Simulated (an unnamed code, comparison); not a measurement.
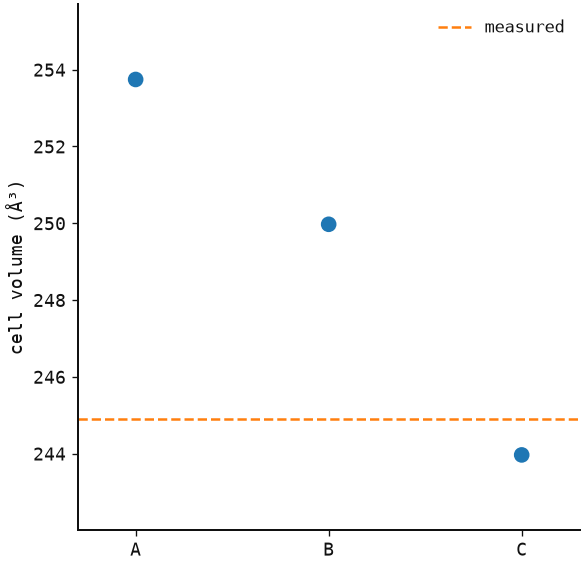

The figure shows the volume of the conventional cell by several levels of theory beside the measured value for Sr₂NiWO₆ (tetragonal double perovskite), space group I4/m (No. 87). The labels are replaced by letters. In alphabetical order the cases are: PBE; PBE+U; r2SCAN.

How it was computed, with the unnamed code: density functional and related methods for the ideal system with static nuclei, beside a published experiment.

The measurement: powder XRD, Rietveld refinement; solid-state reaction, sintered at 1100 C, minor Sr2WO5 impurity.

Which letter stands for which level of theory?

A: PBE+U (253.7 Å³); B: PBE (250.0 Å³); C: r2SCAN (244.0 Å³).

Keep in mind: about the measurement: secondary phase indexed in the refinement; printed volume slightly larger than a²c from the listed lattice parameters; about the measurement and the calculation: same conventional tetragonal I4/m cell; the printed value is slightly larger than a²c from the paper's lattice parameters.

Notes kept with the whole set of runs made for this paper; some concern runs or levels that aren't shown here:
- Runs in an order other than the parallel one start from the cell relaxed with parallel moments.
- Several PBE runs start on purpose from the saved state of the run before and warn of a different spin seed; their moments stay within 0.005 μB of the ground state's.
- Several PBE+U runs start on purpose from the saved state of the run before and warn of a different spin seed; their moments stay within 0.005 μB of the ground state's.
- Several r2SCAN runs start on purpose from the saved state of the run before and warn of a different spin seed; their moments stay within 0.005 μB of the ground state's.
- The PBE+U run 'band edges over the zone' ended as timeout.
- Under +U the open shells can settle in a state that is not the lowest; the run searched for lower states on a coarse mesh only.

Timing: 8 of the runs behind this (unnamed code; inputs of 20 atoms) took 22 to 80 s of wall time each (median 52 s), on 8 threads of various AMD EPYC, Arm Neoverse and Intel Xeon processors. Of these: PBE+U cell relaxation (2 runs), 22 to 42 s each; PBE cell relaxation (2 runs), 37 to 64 s each; r2SCAN cell relaxation, 58 s. Launch command: `dft run input.yaml --threads 8 --pin off --max-ram 22528MiB --backend cpu --events-out ev --progress --plain --runs-dir out`. Each time covers all that its run computed. The hosts were shared with other jobs. The unnamed code was a development build.
